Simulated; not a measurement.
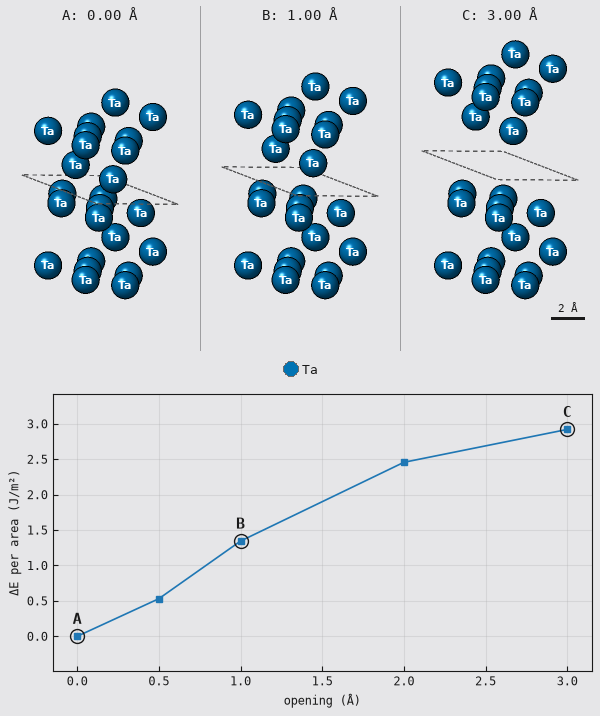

A scan of crystalline Ta (P6_322): the crystal is pulled apart rigidly along the normal of the (0 0 1) plane of the conventional cell, at a cut between a plane of Ta below and one of Ta above, 2.09 Å apart. One cut stands in each cell, which starts 16.7 Å high; nothing is relaxed, and the dashed outline marks the cut. The lettered frames are marked on the plot. The picture is a spheres-only view of the layers on both sides of the cut, seen from the side, nearly along the cut plane.

Level of theory: DFT PBEsol, scalar-relativistic, plane waves, PAW. Settings: plane-wave cutoff 420 eV; k-point mesh 9 × 9 × 3; occupations gaussian; smearing width 0.15 eV; no spin polarisation. Energies (free energies at the smearing named) are counted from the relaxed crystal.

What does the scan show?

At the widest opening, 3.00 Å, the energy has risen by 2.921 J/m², and it is still rising, so the work of separation is somewhat larger. The steepest rise lies between 0.50 Å and 1.00 Å, with a mean traction of about 16 GPa.

The computed points:

```
opening (Å)  ΔE per area (J/m²)
       0.00               0.000
       0.50               0.531
       1.00               1.345
       2.00               2.457
       3.00               2.921
```

Time and hardware: 5 of the runs behind this (PBEsol single point; inputs of 16 atoms) took 47 s to 2.6 min of wall time each (median 1.8 min), on 2 threads of Intel Xeon Platinum 8259CL (Skylake/Cascade Lake). Launch command: `dft run input.yaml --threads 2 --pin off --max-ram 5120MiB --backend cpu --events-out ev --progress --plain --runs-dir out`. The hosts were shared, and the program was a development build.
